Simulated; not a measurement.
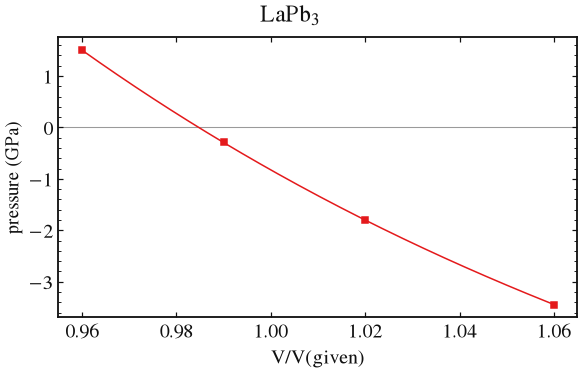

The plot gives the computed pressure against V/V(given) for LaPb₃, space group Pm-3m (No. 221).

Structure:
```
CELL_PARAMETERS angstrom
4.90600 0.00000 0.00000
0.00000 4.90600 0.00000
0.00000 0.00000 4.90600
ATOMIC_POSITIONS crystal
La 0.00000 0.00000 0.00000
Pb 0.00000 0.50000 0.50000
Pb 0.50000 0.00000 0.50000
Pb 0.50000 0.50000 0.00000
```

Calculation: periodic Kohn-Sham DFT of a crystal at fixed atoms, scaled to the stated factor times the given cell; pressure positive in compression. Level: PBEsol, no spin-orbit coupling.

- method: all-electron PAW
- relativity: scalar
- k mesh: 7×7×7
- occupations: Fermi–Dirac
- smearing width: 0.05 eV
- nucleus: Gaussian

V(given) is 29.52 Å³/atom.

From this curve and the settings, what does the calculation give for the largest field gradient Vzz at the same points?

The largest field gradient Vzz falls from 34.716 1e21 V/m² at V/V(given) 0.96 to 34.108 1e21 V/m² at 1.06.

```
V/V(given)  largest field gradient Vzz (1e21 V/m²)
      0.96                                  34.716
      0.99                                  34.497
      1.02                                  34.311
      1.06                                  34.108
```

Note: field gradient without spin-orbit coupling on heavy atoms; no gap: field gradients move with the k mesh; no spin-orbit coupling on heavy atoms.

Cost: 4 timed runs behind this (inputs of 4 atoms) took 8.6 to 10 s of wall time each, on one thread of Intel Xeon 6975P-C (Granite Rapids). Launch command: `dft run input.yaml --threads 1 --pin off --max-ram 4096MiB --backend cpu --events-out ev --progress --plain --runs-dir out`. The hosts were shared, and the program was a development build.
